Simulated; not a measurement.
# MgO: one change and its effect

System: MgO (F-43m, 2 atoms in the cell).
Method of run A: DFT PBE, scalar-relativistic, plane waves, PAW, no spin polarisation.

The structure was made by swapping elements on the sites of another compound; it need not be a known phase. Text and figures count atoms from 1; the logs count them from 0 in places.

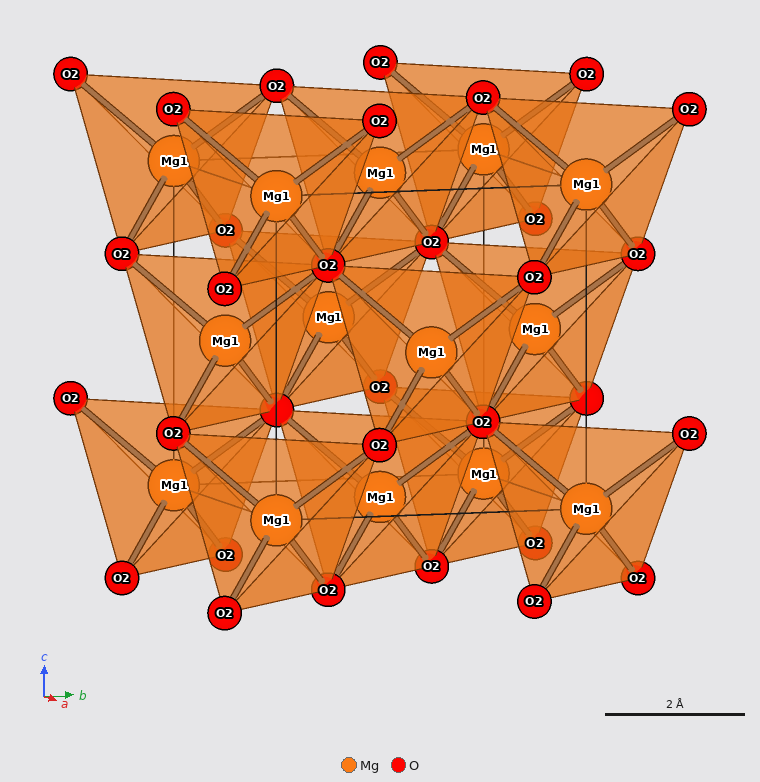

Fig. 1: The input geometry (polyhedral view of the cell 4 times as large as that of the calculation, set on its symmetry axes, seen slightly off an axis; polyhedra are completed across the faces of the cell; atoms are numbered from 1 in the order of the input).

The input, run A:
```yaml
crystal:
  lattice:
    - [0.0, 2.3583472915, 2.3583472915]
    - [2.3583472915, 0.0, 2.3583472915]
    - [2.3583472915, 2.3583472915, 0.0]
  atoms:
    - { symbol: Mg, position: [0.0, 0.0, 0.0] }
    - { symbol: O, position: [0.75, 0.75, 0.75] }
basis:
  ecutwfc: 420
kpoints:
  mp_grid: { grid: [8, 8, 8] }
hamiltonian:
  xc: pbe
scf:
  occupations: { method: gaussian, width: 0.02 }
output:
  forces: true
  stress: true
  eigenvalues: true
```

Command:
```bash
dft run input.yaml --threads 1 --pin off --max-ram 1331MiB --backend cpu --events-out ev --progress --plain --runs-dir out
```

Hardware: 1 thread of an x86-64 CPU, shared host.

Output, shortened to warnings, some set-up lines, iterations and results (run A):
```
Basis set: ecut = 420 eV, 531 PW (Γ), exchange–correlation on 48×48×48 points (8 copies of the dense FFT grid, shifted against one another)
Symmetry: 24 space group operations
k-points: 29 of 512 (time reversal used)
Initial density: superposition of atomic densities (neutral atoms: chi_scale 0, normalization atom), corrected by the library's trained network
[...]
SCF iter   1: F=—  HF=-2493.899430 eV  |F-HF|=—  |Δ(HF+E_count)|=         —  Δρ=1.34e-3  dr2=4.45e-4  ethr=1.77e-3  ⟨swp⟩=6.0  Hψ=2115  notcnv=0
SCF iter   2: F=—  HF=-2493.899883 eV  |F-HF|=—  |Δ(HF+E_count)|=   4.53e-4  Δρ=8.89e-4  dr2=1.26e-4  ethr=2.78e-6  ⟨swp⟩=3.4  Hψ=973  notcnv=0
SCF iter   3: F=—  HF=-2493.899858 eV  |F-HF|=—  |Δ(HF+E_count)|=   2.45e-5  Δρ=2.45e-4  dr2=9.22e-6  ethr=7.86e-7  ⟨swp⟩=2.0  Hψ=441  notcnv=0
SCF iter   4: F=—  HF=-2493.899937 eV  |F-HF|=—  |Δ(HF+E_count)|=   7.90e-5  Δρ=8.98e-5  dr2=1.07e-6  ethr=5.76e-8  ⟨swp⟩=2.0  Hψ=572  notcnv=0
SCF iter   5: F=—  HF=-2493.899937 eV  |F-HF|=—  |Δ(HF+E_count)|=   1.33e-7  Δρ=2.91e-5  dr2=1.16e-7  ethr=6.67e-9  ⟨swp⟩=2.4  Hψ=544  notcnv=0
SCF iter   6: F=-2493.899937 eV  HF=-2493.899937 eV  |F-HF|=2.20e-9  |Δ(HF+E_count)|=   5.47e-8  Δρ=3.88e-6  dr2=1.80e-9  ethr=6.25e-10  ⟨swp⟩=5.0  Hψ=1542  notcnv=0
SCF 1 converged in 6 iterations: F = -2493.899937 eV  dr2 = 1.80e-9
SCF converged after 6 iterations
Free energy (F): -2493.899937 eV
Harris-Foulkes:  -2493.899937 eV  (|F-HF|=2.20e-9)
Internal energy: -2493.899937 eV  (E = F + TS)
E sigma→0 (E₀):  -2493.899937 eV
Fermi energy:    5.396781 eV
--- Per-component energies (eV) ---
  E_band       = -351.615789
  E_kinetic    = 251.882076
  E_local      = -1921.538215  (includes V_loc(G=0)·N_el)
  E_nonlocal   = 142.890890
  E_hartree    = 685.390746
  E_xc         = -103.779556
  E_vxc        = -132.827084  (∫ρ·V_xc dr)
  E_paw        = -450.046256  (= ΣΔE_a)
  E_vpaw       = -62.808777  (= ΣTr[D̂ρ^β])
  E_aug_tail   = 0.002433  (compensation charges beyond the density's cutoff)
  E_ewald      = -1098.702055
  E_smearing   = -0.000000  (= −TS)
  E_closure    = 0.000000  (closes the sum)
  Σ components = -2493.899937   (vs F -2493.899937, Δ=0.00e0)
--- Forces (eV/Å), atoms counted from 1 ---
  atom   1  Mg    -0.00000000     0.00000000     0.00000000
  atom   2  O      0.00000000    -0.00000000    -0.00000000
  max |Σ_I F_I| component: 1.71e-16 eV/Å
--- Stress (GPa, compression-positive) ---
       -6.690848       0.000000      -0.000000
        0.000000      -6.690848       0.000000
       -0.000000       0.000000      -6.690848
  P = ⅓ Tr σ = -6.6908 GPa (-66.908 kbar)
```

The input of run B differs as follows (lines with − go, lines with + come):
```diff
+  pseudopotentials: { kind: paw, source: dft }
```

Predict how the results change.

The total energies belong to different models, so their difference says nothing on which is more stable or more accurate. The gap on the mesh goes from 3.13 to 3.03 eV. The pressure goes from −6.69 to −6.23 GPa. The SCF takes 7 iterations against 6. The two runs start from different initial densities, which also moves the count.

Output, shortened to warnings, some set-up lines, iterations and results (run B):
```
Warning: basis.ecutwfc = 420 eV is below the records' recommended 930 eV, and the density's cutoff is lower with it unless basis.ecutrho_ratio is high enough to keep the records' density cutoff: compare with a run at a higher cutoff
Basis set: ecut = 420 eV, 531 PW (Γ), exchange–correlation on 50×50×50 points (8 copies of the dense FFT grid, shifted against one another)
Symmetry: 24 space group operations
k-points: 29 of 512 (time reversal used)
Initial density: superposition of atomic densities (chi_scale 0.1, normalization cell, long waves kept (reshape's long-wave potential 0.00 eV rms))
[...]
SCF iter   1: F=—  HF=-2492.204195 eV  |F-HF|=—  |Δ(HF+E_count)|=         —  Δρ=8.80e-2  dr2=1.03e0  ethr=3.10e-3  ⟨swp⟩=5.1  Hψ=1967  notcnv=0
SCF iter   2: F=—  HF=-2491.860026 eV  |F-HF|=—  |Δ(HF+E_count)|=   3.44e-1  Δρ=3.14e-2  dr2=1.76e-1  ethr=3.10e-3  ⟨swp⟩=2.2  Hψ=905  notcnv=0
SCF iter   3: F=—  HF=-2491.850362 eV  |F-HF|=—  |Δ(HF+E_count)|=   9.66e-3  Δρ=1.82e-2  dr2=5.44e-2  ethr=1.10e-3  ⟨swp⟩=2.1  Hψ=544  notcnv=0
SCF iter   4: F=—  HF=-2491.837460 eV  |F-HF|=—  |Δ(HF+E_count)|=   1.29e-2  Δρ=2.73e-3  dr2=8.34e-4  ethr=3.40e-4  ⟨swp⟩=2.1  Hψ=543  notcnv=0
SCF iter   5: F=—  HF=-2491.837915 eV  |F-HF|=—  |Δ(HF+E_count)|=   4.56e-4  Δρ=3.36e-4  dr2=1.29e-5  ethr=5.21e-6  ⟨swp⟩=2.5  Hψ=646  notcnv=0
SCF iter   6: F=—  HF=-2491.838177 eV  |F-HF|=—  |Δ(HF+E_count)|=   2.61e-4  Δρ=8.13e-5  dr2=8.43e-7  ethr=8.04e-8  ⟨swp⟩=2.8  Hψ=572  notcnv=0
SCF iter   7: F=-2491.838177 eV  HF=-2491.838177 eV  |F-HF|=2.42e-9  |Δ(HF+E_count)|=   6.18e-8  Δρ=1.20e-5  dr2=1.54e-8  ethr=6.25e-10  ⟨swp⟩=5.2  Hψ=1572  notcnv=0
SCF 1 converged in 7 iterations: F = -2491.838177 eV  dr2 = 1.54e-8
SCF converged after 7 iterations
Free energy (F): -2491.838177 eV
Harris-Foulkes:  -2491.838177 eV  (|F-HF|=2.42e-9)
Internal energy: -2491.838177 eV  (E = F + TS)
E sigma→0 (E₀):  -2491.838177 eV
Fermi energy:    5.287918 eV
--- Per-component energies (eV) ---
  E_band       = -353.428878
  E_kinetic    = 434.776673
  E_local      = -1926.547243  (includes V_loc(G=0)·N_el)
  E_nonlocal   = -29.997105
  E_hartree    = 694.390294
  E_xc         = -146.288773
  E_vxc        = -188.750855  (∫ρ·V_xc dr)
  E_paw        = -419.470019  (= ΣΔE_a)
  E_vpaw       = -31.692129  (= ΣTr[D̂ρ^β])
  E_aug_tail   = 0.000051  (compensation charges beyond the density's cutoff)
  E_ewald      = -1098.702055
  E_smearing   = -0.000000  (= −TS)
  E_closure    = 0.000000  (closes the sum)
  Σ components = -2491.838177   (vs F -2491.838177, Δ=0.00e0)
--- Forces (eV/Å), atoms counted from 1 ---
  atom   1  Mg    -0.00000000     0.00000000    -0.00000000
  atom   2  O      0.00000000    -0.00000000    -0.00000000
  max |Σ_I F_I| component: 1.41e-16 eV/Å
--- Stress (GPa, compression-positive) ---
       -6.228616      -0.000000      -0.000000
        0.000000      -6.228616       0.000000
       -0.000000       0.000000      -6.228616
  P = ⅓ Tr σ = -6.2286 GPa (-62.286 kbar)
```

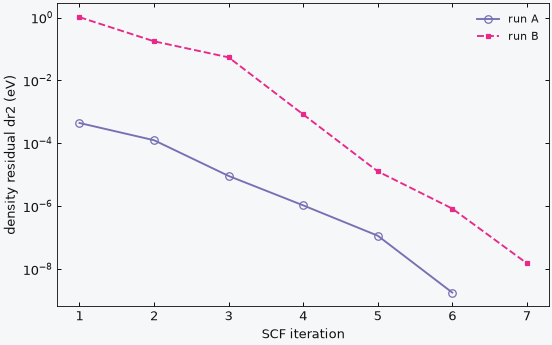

Fig. 2: Convergence of the two runs: density residual dr2 against the SCF iteration. Run A takes 6 iterations in all, and run B takes 7.

The two runs side by side:

| quantity | run A | run B |
| --- | --- | --- |
| outcome | converged | converged |
| free energy per atom (eV) | −1246.9500 | −1245.9191 |
| gap on the mesh (eV) | 3.13 | 3.03 |
| pressure (GPa) | −6.69 | −6.23 |
| largest force (eV/Å) | 0.000 | 0.000 |
| SCF iterations | 6 | 7 |
| irreducible k-points | 29 | 29 |
| plane waves at Γ | 531 | 531 |
| wall time (shared host) | 2.6 s | 2.7 s |

For run A: The cell is under a tension of 6.7 GPa at this level, so it is not at its volume of zero pressure. For run B: These settings are looser than, or depart from, a standard set-up, so the numbers are not reference values for this system. Warnings: the cutoff is below the recommended one.
